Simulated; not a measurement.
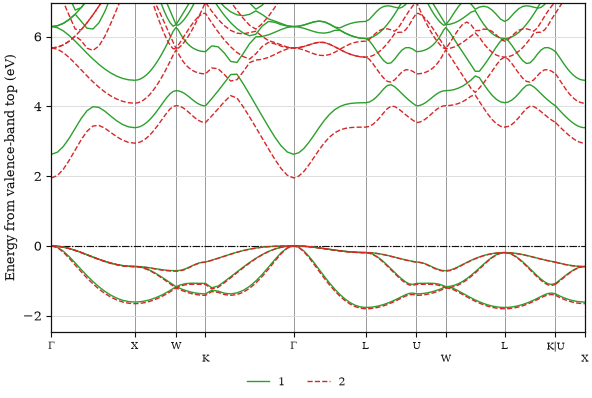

Band structures of antifluorite-type Na$_{2}$Te, space group Fm-3m (No. 225), 3 atoms in the primitive cell (cubic a = 7.314 Å), by two methods on the same cell. Each is counted from its own valence-band top.

Which curve is which? The methods: r2SCAN, PBEsol.

Answer. 1 is r2SCAN; 2 is PBEsol. r2SCAN gives a gap of 2.63 eV along the path and PBEsol gives a gap of 1.95 eV along the path.

Settings. r2SCAN: built-in PAW, no spin polarisation, no spin-orbit coupling, 6×6×6 k mesh, 500 eV cutoff, Fermi-Dirac smearing of 0.05 eV. PBEsol: built-in PAW, no spin polarisation, no spin-orbit coupling, 6×6×6 k mesh, 420 eV cutoff, Fermi-Dirac smearing of 0.05 eV.

Spin-orbit coupling is left out, which matters for Te. The PAW data sets were made with another functional. LDA, GGA and most meta-GGA functionals understate gaps.

Wall-clock times with 3 atoms in the input: PBEsol band structure, 4.7 s; r2SCAN band structure, 9.2 s. They ran on 2 threads of Arm Neoverse V1. Each time covers all that its run computed. The hosts were shared with other jobs. The program was a development build.
